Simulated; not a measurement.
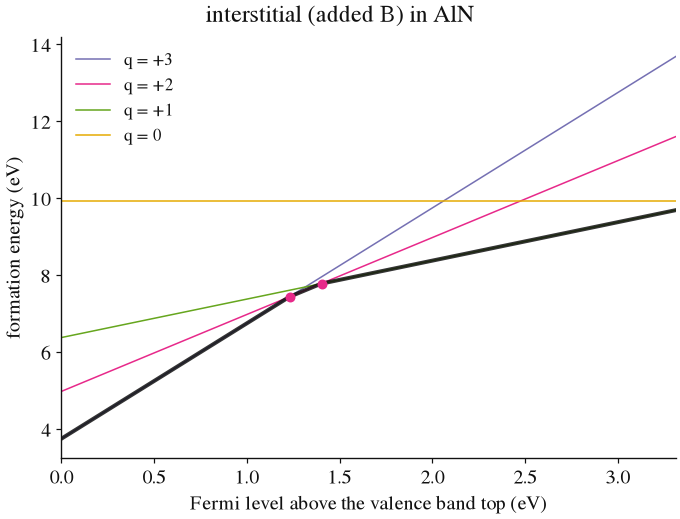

Computed with an electronic-structure code: charge states of a point defect in a periodic supercell, each relaxed, energies over the elements' standard states with the Fermi level at the host's valence band top, point-charge and potential alignment terms added, no band filling term, levels over that top; plane waves with PAW datasets; energies extrapolated to zero smearing. Level: PBE, allowed.

host atoms in supercell 32; wave cutoff 420 eV; k mesh 2×2×2; occupations Gaussian; smearing width 0.01 eV; k shift (0.5, 0.5, 0.5) (mesh steps); start displacement 0 Å; defect kind interstitial; removed element none; added element B; defect place (0.25, 0.25, 0.25) (fraction of the host cell vector); host gap 3.312 eV; static dielectric xx yy zz (8.66, 8.66, 8.66).

Cell as given: a = 3.114 Å, b = 3.114 Å, c = 3.114 Å, α = 60.00°, β = 60.00°, γ = 60.00°; 2 atoms.

**Figure.** Formation energy of each charge state against the Fermi level for interstitial (added B) in AlN. The thick line follows the lowest charge state; the axis spans the host's computed gap.

The stable charge changes at 1.23 eV (+3/+2) and 1.40 eV (+2/+1) above the valence band top. Of the charges run, the lowest is +3 at the valence band top, +1 at mid-gap and +1 at the conduction band bottom, 3.31 eV higher. With the Fermi level at mid-gap the formation energy is 8.0 eV against the elements' standard states.

Limits of the calculation: a crossing between the sampled k points may be missed; charged cell in a neutralising background; coarse k mesh; narrow smearing for a metal; potential alignment in doubt; small supercell; symmetry that the supercell leaves at the site kept.

Wall time of the runs: PBE single point (32 atoms), 1.1 s on 4 threads of AMD EPYC 9R45 (Zen 5); PBE relaxation (4 runs, 33 atoms), 13 to 40 s each on 4 threads (processor not recorded). Launch command of the longest: `dft run input.yaml --threads 4 --pin off --max-ram 6144MiB --backend cpu --events-out ev --progress --plain --runs-dir out`. Each time covers all that its run computed. Some machines were shared, and the program was a development build.
